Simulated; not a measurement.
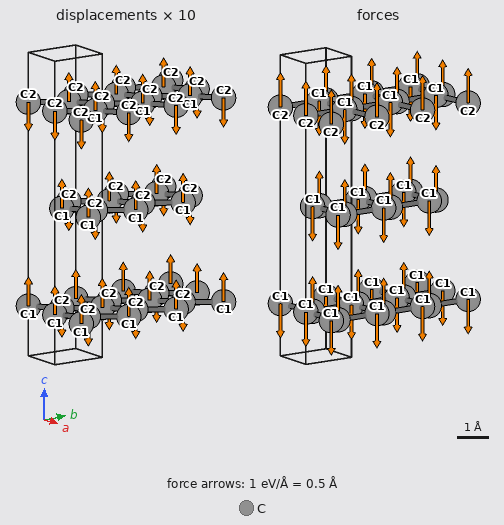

Left: a symmetric starting cell of C, with orange arrows for the displacements applied to it (without the part that the change of the cell carries along). Right: the displaced structure with the computed forces. Besides, the cell is strained by −0.8 % along c and −3.8 % across it (volume −8.2 %). The picture is a ball-and-stick view of the conventional cell (3 times the calculation's cell), repeated 2 × 3 × 1 with one cell outlined, seen slightly off an axis. Lengths and directions refer to the drawn axes.

The calculation used DFT PBEsol, scalar-relativistic, plane waves, PAW. Set-up: plane-wave cutoff 420 eV; k-point mesh 15 × 15 × 15; occupations gaussian; smearing width 0.02 eV; no spin polarisation.

Q: Describe the distortion and the response.

A: Atoms are displaced by 0.10 Å relative to the cell: C1 0.10 Å along +c. No relaxation follows. The starting cell wasn't computed here and needn't be at equilibrium, so the pressure needn't be due to the change alone. Some distances before and after: C–C 1.419 → 1.372 Å. The space group stays R-3m (No. 166). The pressure is 38.2 GPa (not all of it need come from the change, since the unchanged cell can be under pressure at this level too). The principal stresses (compression positive) are −1.9 GPa along c and 58.3 GPa across it. The largest forces, 2.3 eV/Å, act on C1 and C2; on C1 it points along −c. The forces point straight back along the displacements (cosine −1.00).

Cost: the PBEsol single point behind this (2 atoms in its input) needed 2.4 s of wall time on one thread (processor not recorded). Launch command: `dft run input.yaml --threads 1 --pin off --max-ram 1331MiB --backend cpu --events-out ev --progress --plain --runs-dir out`. The program was a development build.
